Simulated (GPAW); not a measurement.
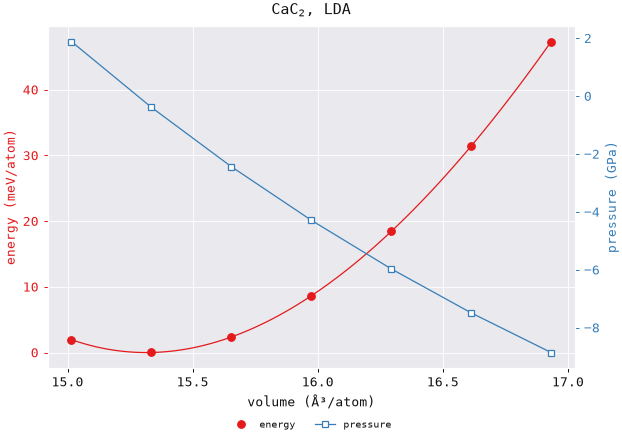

Plotted: energy and pressure against volume for CaC₂, space group I4/mmm (No. 139).

Cell as given: a = 4.211 Å, b = 4.211 Å, c = 4.211 Å, α = 125.32°, β = 125.32°, γ = 81.01°; 3 atoms.

Computed with GPAW 26.7.0: PAW DFT in plane waves, on a grid or in atomic orbitals, no spin polarisation; energies at scaled volumes of the given cell, shape and fractions fixed, counted from the fit's minimum, third-order Birch-Murnaghan fit. Level: LDA.

- k mesh: 6×6×6
- occupations: Fermi–Dirac
- smearing width: 0.05 eV
- potentials: GPAW PAW data sets (gpaw data 1.2.1)
- wave cutoff: 800 eV
- program settings: basis pw

Give the values behind the plot as a table.

```json
{"volume (Å³/atom)": "15.02", "energy (meV/atom)": "1.96", "pressure (GPa)": "1.88"}
{"volume (Å³/atom)": "15.34", "energy (meV/atom)": "0.01", "pressure (GPa)": "-0.39"}
{"volume (Å³/atom)": "15.65", "energy (meV/atom)": "2.37", "pressure (GPa)": "-2.44"}
{"volume (Å³/atom)": "15.97", "energy (meV/atom)": "8.63", "pressure (GPa)": "-4.29"}
{"volume (Å³/atom)": "16.29", "energy (meV/atom)": "18.43", "pressure (GPa)": "-5.97"}
{"volume (Å³/atom)": "16.61", "energy (meV/atom)": "31.44", "pressure (GPa)": "-7.49"}
{"volume (Å³/atom)": "16.93", "energy (meV/atom)": "47.31", "pressure (GPa)": "-8.86"}
```

Limits of the calculation: the atomic fractions, and in a volume scan the shape, are frozen while scaling, which makes layered, chain and framework solids too stiff.

Run time: the LDA equation of state behind this (3 atoms in its input) took 2.8 min of wall time on one thread of Arm Neoverse V2. The host was shared with other jobs.
